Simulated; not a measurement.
Single-point calculation of Li$_{2}$EuGeS$_{4}$

Li$_{2}$EuGeS$_{4}$ (I-42m, 8 atoms in the cell), computed with DFT PBEsol+U, scalar-relativistic, plane waves, PAW, Ueff = 6 eV on Eu f, spin-polarised.

The structure derives from an entry of the Crystallography Open Database. Figures and captions count atoms from 1; the log counts them from 0 in places.

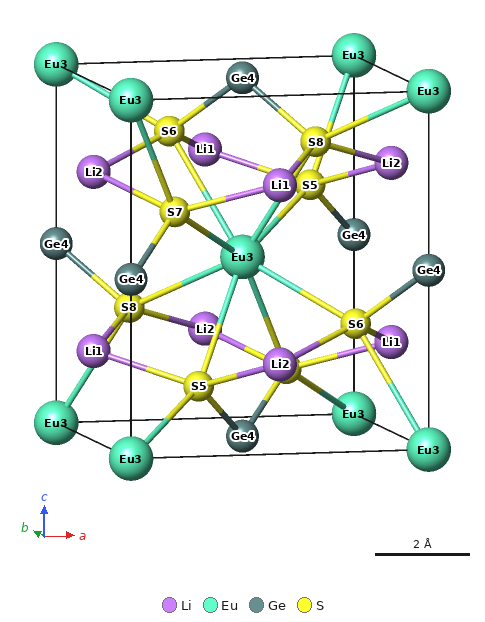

Figure 1. The input geometry (ball-and-stick view of the cell 2 times as large as that of the calculation, set on its symmetry axes, seen slightly off an axis; atoms are numbered from 1 in the order of the input). An atom can appear more than once, as a periodic image. Near neighbours in the periodic cell (some may lie outside the picture): Li has 4 S at 2.47 Å; Eu has 8 S at 3.09 to 3.17 Å; Ge has 4 S at 2.22 Å; S has 2 Eu at 3.09 to 3.17 Å, 1 Ge at 2.22 Å and 2 Li at 2.47 Å.

The input:
```yaml
crystal:
  lattice:
    - [-3.28322193, 3.28322193, 3.86078445]
    - [3.28322193, -3.28322193, 3.86078445]
    - [3.28322193, 3.28322193, -3.86078445]
  atoms:
    - { symbol: Li, position: [0.75, 0.25, 0.5] }
    - { symbol: Li, position: [0.25, 0.75, 0.5] }
    - { symbol: Eu, position: [0.0, 0.0, 0.0], spin: 7.0 }
    - { symbol: Ge, position: [0.5, 0.5, 0.0] }
    - { symbol: S, position: [0.46722, 0.46722, 0.60724] }
    - { symbol: S, position: [0.53278, 0.14002, 0.0] }
    - { symbol: S, position: [0.85998, 0.85998, 0.39276] }
    - { symbol: S, position: [0.14002, 0.53278, 0.0] }
basis:
  ecutwfc: 420
kpoints:
  mp_grid: { grid: [4, 4, 4] }
hamiltonian:
  xc: pbesol
  hubbard: { sites: [{ species: Eu, l: f, u_eff: 6.0 }] }
scf:
  occupations: { method: gaussian, width: 0.1 }
  lower_state_search: "off"
output:
  forces: true
  stress: true
  eigenvalues: true
  populations: true
  hubbard: { sites: [{ species: Eu, l: f }] }
magnetization:
  spin_polarized: true
```

Machine: 8 threads of Arm Neoverse V1, 24 GiB of memory available, shared host.

Launched with:
```bash
dft run input.yaml --threads 8 --pin off --max-ram 14336MiB --backend cpu --events-out ev --progress --plain --runs-dir out
```

Output:
```
Li: projections on atomic orbitals take those of the free atom 1s2 2s1, of charge +0.00 (hamiltonian.pseudopotentials.projection_atoms); the dataset's partial waves leave at most 8.9e-11 of an orbital's norm unspanned inside its sphere
Eu: projections on atomic orbitals take those of the free atom [Kr 4d10] 4f7 5s2 5p6 5d0 6s2, of charge +0.00 (hamiltonian.pseudopotentials.projection_atoms); the dataset's partial waves leave at most 1.0e-3 of an orbital's norm unspanned inside its sphere
Ge: projections on atomic orbitals take those of the free atom [Ar] 3d10 4s2 4p2, of charge +0.00 (hamiltonian.pseudopotentials.projection_atoms); the dataset's partial waves leave at most 1.2e-6 of an orbital's norm unspanned inside its sphere
S: projections on atomic orbitals take those of the free atom [Ne] 3s2 3p4, of charge +0.00 (hamiltonian.pseudopotentials.projection_atoms); the dataset's partial waves leave at most 1.6e-7 of an orbital's norm unspanned inside its sphere
Engine: dft, aarch64-unknown-linux-gnu
Pseudopotentials: kind: paw
Pseudopotential: Li, paw, valence charge 3, recommended cutoff 420 eV (normal), Li.paw
Pseudopotential: Eu, paw, valence charge 17, recommended cutoff 420 eV (normal), Eu.paw
Pseudopotential: Ge, paw, valence charge 14, recommended cutoff 420 eV (normal), Ge.paw
Pseudopotential: S, paw, valence charge 6, recommended cutoff 420 eV (normal), S.paw
Functional definition: PBEsol
  exchange = pbesol_x
  correlation = pbesol_c
Crystal: 8 atoms, lattice volume = 166.470 Å³
Basis set: ecut = 420 eV, 3237 PW (Γ), exchange–correlation on 90×90×90 points (8 copies of the dense FFT grid, shifted against one another)
Bands: 42, of which v1, the nominal top of the filled ones, is band 31 counted from 1 (30 counted from 0)
Symmetry: 8 space group operations
Space group: I-42m (ITA 121), of the structure as read, at distance tolerance 5.5e-5 Å
Magnetic group: BNS 121.327 (UNI 987), of the structure as read, at distance tolerance 5.5e-5 Å
k-points: 13 of 64 (time reversal used)
Non-local potential: Li, projectors of the file, l = 0: 3, l = 1: 2, l = 2: 1
Non-local potential: Eu, projectors of the file, l = 0: 3, l = 1: 2, l = 2: 2, l = 3: 3
Non-local potential: Ge, projectors of the file, l = 0: 2, l = 1: 2, l = 2: 3, l = 3: 1
Non-local potential: S, projectors of the file, l = 0: 2, l = 1: 2, l = 2: 2
PAW form: soft (Blöchl's): semilocal exchange-correlation on the pseudo side does not see the compensation charge
PAW frozen core: Eu, regenerated for the run's functional, and the local potential with it (the file was generated under x = pbe(κ = 0.804, μ = 0.2195149727645171), c = pbe(β = 0.06672455060314922))
PAW frozen core: Ge, regenerated for the run's functional, and the local potential with it (the file was generated under x = pbe(κ = 0.804, μ = 0.2195149727645171), c = pbe(β = 0.06672455060314922))
PAW frozen core: S, regenerated for the run's functional, and the local potential with it (the file was generated under x = pbe(κ = 0.804, μ = 0.2195149727645171), c = pbe(β = 0.06672455060314922))
PAW one-centre angular grid: Li, 110 points (default); XC on 64 Gauss nodes
PAW one-centre angular grid: Eu, 590 points (default); XC on 64 Gauss nodes
PAW one-centre angular grid: Ge, 590 points (default); XC on 64 Gauss nodes
PAW one-centre angular grid: S, 110 points (default); XC on 64 Gauss nodes
Initial density: superposition of atomic densities (chi_scale 0.1, normalization cell, long waves kept (reshape's long-wave potential 0.01 eV rms))
Starting moments: Σ|m| = 7 μB on 1 of 8 sites
Initial wavefunctions: pseudopotential atomic-orbital guess
Functional: x = pbesol(κ = 0.804, μ = 0.12345679012345678), c = pbesol(β = 0.046)
SCF iter   1: F=—  HF=-16873.112286 eV  |F-HF|=—  |Δ(HF+E_count)|=         —  Δρ=1.69e-1 (↑1.69e-1 ↓1.18e-1)  dr2=6.77e0  dr2_m=3.07e1  M=7.000 μB ∫|m|=7.439 μB  β_m=1.00  ethr=3.10e-3  ⟨swp⟩=7.2  Hψ=4816  notcnv=0
preconditioner: auto → Resta (q_TF=auto, 2.308 Å⁻¹)  ε∞=4.6  [insulator: Δε(μ)=1.870 eV  Ē_g=9.892 eV  σ=0.100 eV  W_gap=1.00  n_scr=42 (ndim 8)  ℏωp=18.7 eV  f_vac=0.000  D(μ)=0.00/eV (n_scr^D=0)  ε∞_Penn≈4.6]
spin=Collinear: Resta preconditioning applied to the charge; magnetization (m = ρ↑ − ρ↓) channel mixes plain (no charge-response kernel on spin).
SCF iter   2: F=—  HF=-16865.741415 eV  |F-HF|=—  |Δ(HF+E_count)|=    7.37e0  Δρ=3.64e-2 (↑3.64e-2 ↓1.64e-2)  dr2=2.12e0  dr2_m=7.35e-1  M=7.000 μB ∫|m|=7.236 μB  β_m=1.00  ethr=3.10e-3  ⟨swp⟩=3.2  Hψ=2715  notcnv=0  defer=126
SCF iter   3: F=—  HF=-16867.598398 eV  |F-HF|=—  |Δ(HF+E_count)|=    1.86e0  Δρ=7.26e-3 (↑7.26e-3 ↓5.86e-3)  dr2=2.87e-1  dr2_m=4.80e-3  M=7.000 μB ∫|m|=7.166 μB  β_m=1.00  ethr=3.10e-3  ⟨swp⟩=4.2  Hψ=2247  notcnv=0  defer=122
SCF iter   4: F=—  HF=-16870.346334 eV  |F-HF|=—  |Δ(HF+E_count)|=    2.75e0  Δρ=3.04e-3 (↑3.04e-3 ↓2.09e-3)  dr2=2.58e-2  dr2_m=4.43e-3  M=7.000 μB ∫|m|=7.151 μB  β_m=0.30  ethr=4.70e-4  ⟨swp⟩=3.3  Hψ=2364  notcnv=0  defer=101
SCF iter   5: F=—  HF=-16872.049146 eV  |F-HF|=—  |Δ(HF+E_count)|=    1.70e0  Δρ=2.86e-3 (↑2.21e-3 ↓2.86e-3)  dr2=9.65e-3  dr2_m=7.17e-3  M=7.000 μB ∫|m|=7.145 μB  β_m=0.30  ethr=4.23e-5  ⟨swp⟩=2.0  Hψ=1854  notcnv=0  defer=101
Mixer restart at iter 5: flushing history
spin-set hold released at iteration 5 (site moments contracting): the magnetisation degrees of freedom join the quasi-Newton model from the next iteration; the mixer history was flushed
SCF iter   6: F=—  HF=-16872.722335 eV  |F-HF|=—  |Δ(HF+E_count)|=   6.73e-1  Δρ=2.87e-3 (↑2.40e-3 ↓2.87e-3)  dr2=5.27e-3  dr2_m=9.14e-3  M=7.000 μB ∫|m|=7.140 μB  β_m=0.62  ethr=1.58e-5  ⟨swp⟩=2.0  Hψ=1836  notcnv=0  defer=101
SCF iter   7: F=—  HF=-16873.366077 eV  |F-HF|=—  |Δ(HF+E_count)|=   6.44e-1  Δρ=1.08e-3 (↑1.08e-3 ↓9.13e-4)  dr2=4.31e-4  dr2_m=1.46e-3  M=7.000 μB ∫|m|=7.134 μB  β_m=0.76  ethr=8.64e-6  ⟨swp⟩=3.0  Hψ=2193  notcnv=0  defer=101
SCF iter   8: F=—  HF=-16873.368340 eV  |F-HF|=—  |Δ(HF+E_count)|=   2.26e-3  Δρ=4.13e-4 (↑4.13e-4 ↓2.10e-4)  dr2=1.49e-4  dr2_m=1.34e-4  M=7.000 μB ∫|m|=7.135 μB  β_m=0.83  ethr=7.07e-7  ⟨swp⟩=2.0  Hψ=1712  notcnv=0  defer=101
SCF iter   9: F=—  HF=-16873.368440 eV  |F-HF|=—  |Δ(HF+E_count)|=   1.00e-4  Δρ=2.11e-4 (↑2.11e-4 ↓7.08e-5)  dr2=1.06e-4  dr2_m=9.90e-6  M=7.000 μB ∫|m|=7.136 μB  β_m=0.64  ethr=2.44e-7  ⟨swp⟩=2.0  Hψ=1699  notcnv=0  defer=101
SCF iter  10: F=—  HF=-16873.368397 eV  |F-HF|=—  |Δ(HF+E_count)|=   4.23e-5  Δρ=4.10e-5 (↑4.10e-5 ↓3.05e-5)  dr2=1.22e-5  dr2_m=1.56e-7  M=7.000 μB ∫|m|=7.136 μB  β_m=0.82  ethr=1.74e-7  ⟨swp⟩=2.0  Hψ=1523  notcnv=0  defer=101
SCF iter  11: F=—  HF=-16873.368485 eV  |F-HF|=—  |Δ(HF+E_count)|=   8.81e-5  Δρ=5.57e-6 (↑5.23e-6 ↓5.57e-6)  dr2=4.01e-7  dr2_m=5.11e-9  M=7.000 μB ∫|m|=7.136 μB  β_m=0.91  ethr=2.00e-8  ⟨swp⟩=2.0  Hψ=1571  notcnv=0  defer=101
iter 12 met the thresholds in force, and the SCF goes on: an eigenvalue changes by 1.90 meV, over its tolerance of 0.50 meV (output.eigenvalues, Limitations)
SCF iter  12: F=-16873.368486 eV  HF=-16873.368486 eV  |F-HF|=7.22e-8  |Δ(HF+E_count)|=   3.45e-7  Δρ=2.79e-6 (↑2.79e-6 ↓2.67e-6)  dr2=4.51e-8  dr2_m=2.89e-9  M=7.000 μB ∫|m|=7.136 μB  β_m=0.82  ethr=1.64e-10  ⟨swp⟩=17.1  Hψ=6851  notcnv=0
iter 13 met the thresholds in force, and the SCF goes on: an eigenvalue changes by 0.55 meV, over its tolerance of 0.50 meV (output.eigenvalues, Limitations)
SCF iter  13: F=-16873.368486 eV  HF=-16873.368486 eV  |F-HF|=5.22e-9  |Δ(HF+E_count)|=   1.80e-8  Δρ=1.35e-6 (↑1.35e-6 ↓8.88e-7)  dr2=6.40e-9  dr2_m=7.88e-10  M=7.000 μB ∫|m|=7.136 μB  β_m=1.00  ethr=7.40e-11  ⟨swp⟩=2.2  Hψ=3508  notcnv=0
Mixer restart at iter 13: flushing history
SCF iter  14: F=-16873.368486 eV  HF=-16873.368486 eV  |F-HF|=1.92e-8  |Δ(HF+E_count)|=   7.36e-9  Δρ=1.05e-6 (↑1.05e-6 ↓9.99e-7)  dr2=9.73e-9  dr2_m=3.17e-11  M=7.000 μB ∫|m|=7.136 μB  ethr=1.05e-11  ⟨swp⟩=2.2  Hψ=3349  notcnv=0
SCF 1 converged in 14 iterations: F = -16873.368486 eV  dr2 = 9.73e-9
  greatest PAW one-centre occupation: 1.000 electrons in one spin orbital (limit 2), on the Eu atom at site 2 (counted from 0), in its partial waves of l = 0
```

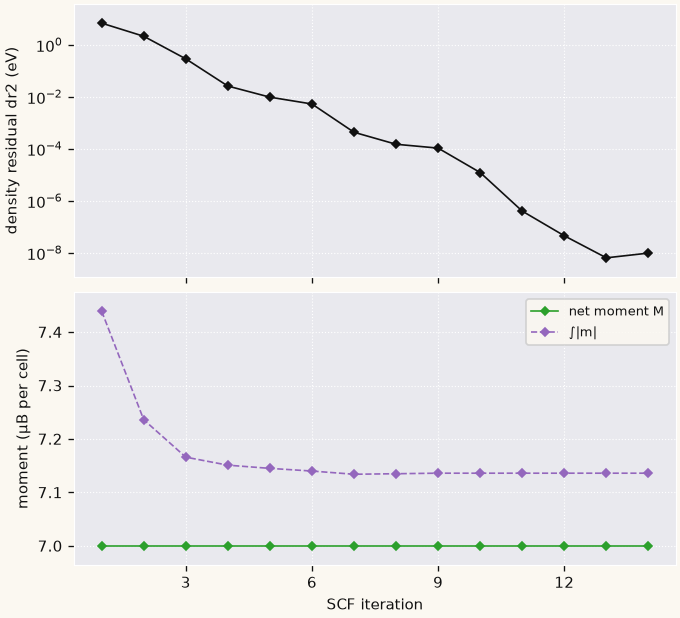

Figure 2. Convergence of the self-consistent field: density residual dr2 and magnetic moment against the SCF iteration. The residual falls almost steadily, with no more than small rises. The net moment stays at 7.0 μB per cell.

```
SCF converged after 14 iterations
an eigenvalue changed by more than its tolerance at an iteration that met the thresholds in force, so the SCF went on 2 times, its first undamped step at iteration 13: the last check found none over its tolerance
Magnetization: 7.0000 μB (34.0000 up, 27.0000 down)
Absolute magnetization: 7.1356 μB (∫|ρ↑−ρ↓|, with the PAW one-centre terms)
Spin contamination: 0.0079 ħ² per cell (⟨S²⟩ above its minimum at these occupations)
Per-site moments (μB) at R_I (Å): [(0.0004941920055830781, 1.0173618390684145), (0.0004941920055829362, 1.0173618390684145), (6.894098816120561, 1.2744518432167944), (0.0018449220061986734, 0.915109826798944), (-0.012592788567215837, 0.9151098267989443), (-0.012592788567214987, 0.9151098267989443), (-0.012592788567216223, 0.915109826798944), (-0.01259278856721584, 0.9151098267989443)]
Free energy (F): -16873.368486 eV
Harris-Foulkes:  -16873.368486 eV  (|F-HF|=1.92e-8)
Internal energy: -16873.368486 eV  (E = F + TS)
E sigma→0 (E₀):  -16873.368486 eV
Fermi energy:    6.413580 eV
--- Per-component energies (eV) ---
  E_band       = -419.100299
  E_kinetic    = 932.015576
  E_local      = -5909.623505  (includes V_loc(G=0)·N_el)
  E_nonlocal   = 956.108040
  E_hartree    = 2429.291081
  E_xc         = -656.256336
  E_vxc        = -643.764613  (∫ρ·V_xc dr)
  E_hubbard    = 0.087322  (on-site DFT+U / exact-exchange correction)
  E_vhub       = -20.813077  (the Hubbard potential's part of the band-sum identity)
  E_paw        = -10649.949899  (= ΣΔE_a)
  E_vpaw       = -591.600683  (= ΣTr[D̂ρ^β])
  E_aug_tail   = 0.000380  (compensation charges beyond the density's cutoff)
  E_ewald      = -3976.793710
  E_core_change = 1.752565  (= ΣΔE_core)
  E_smearing   = -0.000000  (= −TS)
  E_closure    = -0.000000  (closes the sum)
  Σ components = -16873.368486   (vs F -16873.368486, Δ=0.00e0)
--- Forces (eV/Å), atoms counted from 1 ---
  atom   1  Li    -0.00000000     0.00000000    -0.00000000
  atom   2  Li    -0.00000000     0.00000000     0.00000000
  atom   3  Eu     0.00000000     0.00000000     0.00000000
  atom   4  Ge    -0.00000000     0.00000000     0.00000000
  atom   5  S     -0.07055226    -0.07055226     0.11715976
  atom   6  S     -0.07055226     0.07055226    -0.11715976
  atom   7  S      0.07055226     0.07055226     0.11715976
  atom   8  S      0.07055226    -0.07055226    -0.11715976
  max |Σ_I F_I| component: 4.16e-17 eV/Å
--- Stress (GPa, compression-positive) ---
       -1.358282       0.000000       0.000000
        0.000000      -1.358282      -0.000000
        0.000000      -0.000000      -1.168269
  P = ⅓ Tr σ = -1.2949 GPa (-12.949 kbar)
--- Band table (eV; the first three rows and the last of 26) ---
  k-point 0 ↑: bands = ["-38.5389", "-38.5387", "-33.6296", "-18.8772", "-18.8772", "-18.8679", "-18.8299", "-18.8150", "-12.5144", "-12.5144", "-12.5100", "-7.8688", "-5.8933", "-5.8933", "-5.6638", "-1.3943", "1.2697", "1.2697", "1.3468", "3.3339", "3.7154", "3.7154", "3.9000", "4.0880", "4.5617", "4.5617", "4.7589", "4.8804", "4.8804", "4.9709", "4.9909", "5.0839", "5.2317", "5.2317", "8.3952", "8.7985", "10.1894", "10.1988", "10.7159", "10.7560", "10.7560", "10.9497"]
  k-point 1 ↑: bands = ["-38.5389", "-38.5386", "-33.6296", "-18.8772", "-18.8771", "-18.8678", "-18.8299", "-18.8150", "-12.5250", "-12.5148", "-12.5144", "-7.7307", "-5.9986", "-5.8928", "-5.7756", "-1.4029", "1.2073", "1.5284", "1.9815", "3.4156", "3.4672", "3.6571", "3.9121", "4.0812", "4.2919", "4.5995", "4.7017", "4.8586", "4.8848", "4.9429", "4.9563", "5.0053", "5.0568", "5.1551", "8.6356", "8.8496", "9.3897", "10.1397", "10.2026", "10.7267", "10.8835", "11.4139"]
  k-point 2 ↑: bands = ["-38.5389", "-38.5385", "-33.6296", "-18.8772", "-18.8770", "-18.8678", "-18.8299", "-18.8150", "-12.5327", "-12.5221", "-12.5145", "-7.5882", "-6.0320", "-5.9514", "-5.8923", "-1.3831", "1.1510", "1.7276", "2.8477", "3.2714", "3.4392", "3.5042", "4.0122", "4.0787", "4.0843", "4.1132", "4.6968", "4.8525", "4.8856", "4.8885", "4.9553", "4.9647", "5.1057", "5.1407", "8.6457", "9.5533", "9.6619", "9.8936", "9.9840", "10.0053", "10.2490", "10.9098"]
  k-point 12 ↓: bands = ["-38.5385", "-38.5383", "-30.5082", "-18.8764", "-18.8764", "-18.8667", "-18.8295", "-18.8139", "-10.2754", "-10.2524", "-10.2524", "-7.3359", "-6.0820", "-5.9744", "-5.9744", "-1.2805", "2.2619", "2.3533", "2.7142", "2.7878", "2.7878", "3.1288", "3.1288", "3.4835", "4.9732", "4.9732", "5.4357", "7.4725", "9.6611", "9.6611", "9.9801", "10.7623", "11.1774", "11.6463", "11.6463", "12.1794", "12.6288", "12.9082", "12.9082", "13.7799", "13.7972", "13.8085"]
Occupation matrices written to [file]
--- Löwdin populations: 8 sites ---
  site symbol       q [e]    m [muB]
     0     Li      2.3401     0.0015
     1     Li      2.3401     0.0015
     2     Eu     16.7093     7.0592
     3     Ge     13.4244     0.0040
     4      S      6.4709    -0.0185
     5      S      6.4709    -0.0185
     6      S      6.4709    -0.0185
     7      S      6.4709    -0.0185
  spilling = 0.004959 (of n_electrons = 61.000000)
--- Occupation matrices: 1 shell (run DFT+U table (all-electron-ortho-atomic); ε = 3.28e-5) ---
  Eu2 f_4F: site group D2d (-42m)
  Eu2 f_4F up     Tr n = 6.9834  λ = 0.996 0.997 0.997 0.998 0.998 0.998 0.999  [xyz 1.00 A1(1.00) | 2× xz2 0.50 E(1.00) | z3 1.00 B2(1.00) | 2× x(x2-3y2) 0.50 E(1.00) | z(x2-y2) 1.00 A2(1.00)]
  Eu2 f_4F dn     Tr n = 0.0125  λ = 0.001 0.001 0.001 0.001 0.002 0.002 0.003  [z(x2-y2) 1.00 A2(1.00) | 3× z3 0.33 E(0.67) | 2× xz2 0.44 E(1.00) | xyz 1.00 A1(1.00)]
  Tr n, λ and their labels are of the run-group-symmetrised matrices; stabiliser: 8 of 16 elements of G0×{1,Θ} (closed), max defect 2.7e-15 at τ = 7.0e-6
```

File populations.tsv:
```
# site	symbol	l	j	q_up	q_dn
# orbitals = lowdin
# n_electrons = 61.000000
# spilling = 0.004959
# projection_atom_Li: 1s2 2s1
# projection_atom_Eu: [Kr 4d10] 4f7 5s2 5p6 5d0 6s2
# projection_atom_Ge: [Ar] 3d10 4s2 4p2
# projection_atom_S: [Ne] 3s2 3p4
0	Li	0_1S	-	0.989380	0.989236
0	Li	0_2S	-	0.181401	0.180061
1	Li	0_1S	-	0.989380	0.989236
1	Li	0_2S	-	0.181401	0.180061
2	Eu	0_5S	-	0.985896	0.988469
2	Eu	0_6S	-	0.214150	0.196546
2	Eu	1_5P	-	2.994369	2.990426
2	Eu	2_5D	-	0.705016	0.633308
2	Eu	3_4F	-	6.984813	0.016320
3	Ge	0_4S	-	0.606111	0.602793
3	Ge	1_4P	-	1.109469	1.108765
3	Ge	2_3D	-	4.998623	4.998634
4	S	0_3S	-	0.843468	0.844591
4	S	1_3P	-	2.382756	2.400091
5	S	0_3S	-	0.843468	0.844591
5	S	1_3P	-	2.382756	2.400091
6	S	0_3S	-	0.843468	0.844591
6	S	1_3P	-	2.382756	2.400091
7	S	0_3S	-	0.843468	0.844591
7	S	1_3P	-	2.382756	2.400091
```

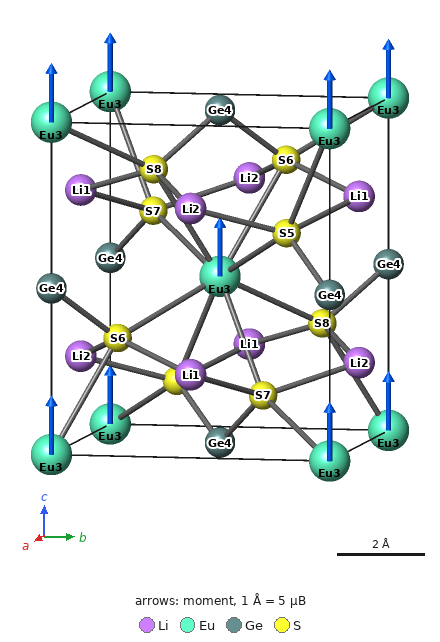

Figure 3. Magnetic moments of the sites as blue arrows (ball-and-stick view of the cell 2 times as large as that of the calculation, set on its symmetry axes, seen slightly off an axis; atoms are numbered from 1 in the order of the input); small moments hardly show. The run is collinear, so the axis drawn is arbitrary. Site moments: Eu3 (6.89 μB). They are counted near the atoms and needn't add up to the moment of the cell.

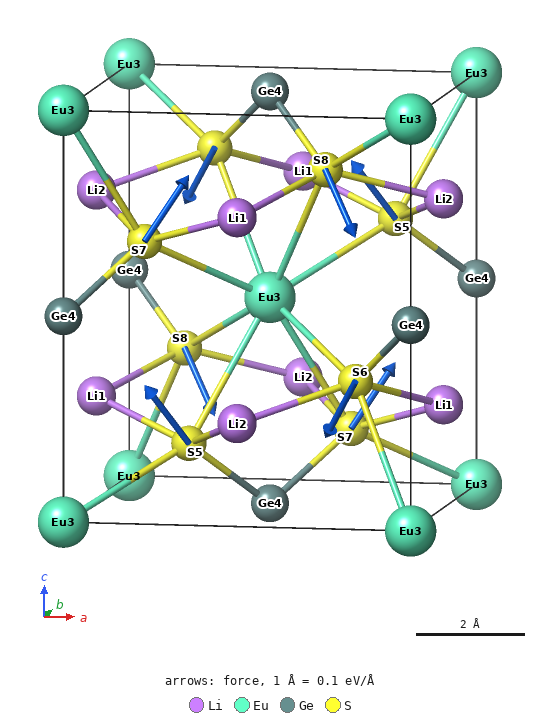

Figure 4. Forces on the atoms as blue arrows (ball-and-stick view of the cell 2 times as large as that of the calculation, set on its symmetry axes, seen slightly off an axis; atoms are numbered from 1 in the order of the input). The largest act on all 4 S atoms (0.15 eV/Å). The geometry is not a stationary point of this energy.

Summary:

| quantity | value |
| --- | --- |
| outcome | converged |
| space group (tolerance 0.01 Å) | I-42m (121) |
| electrons treated | 61 |
| free energy | −16873.3685 eV |
| Fermi energy | 6.414 eV |
| gap on the k-point mesh | 1.93 eV |
| net moment of the cell | 7.00 μB |
| integrated absolute moment | 7.14 μB |
| pressure | −1.29 GPa |
| largest force (length of the vector) | 0.154 eV/Å |
| wall time | 5.9 s (CPU time 41 s) |
| peak memory | 0.84 GiB |

Notes:

The electronic state found may not be the lowest one. DFT+U on an f shell has many self-consistent states, and spin–orbit coupling is left out here.
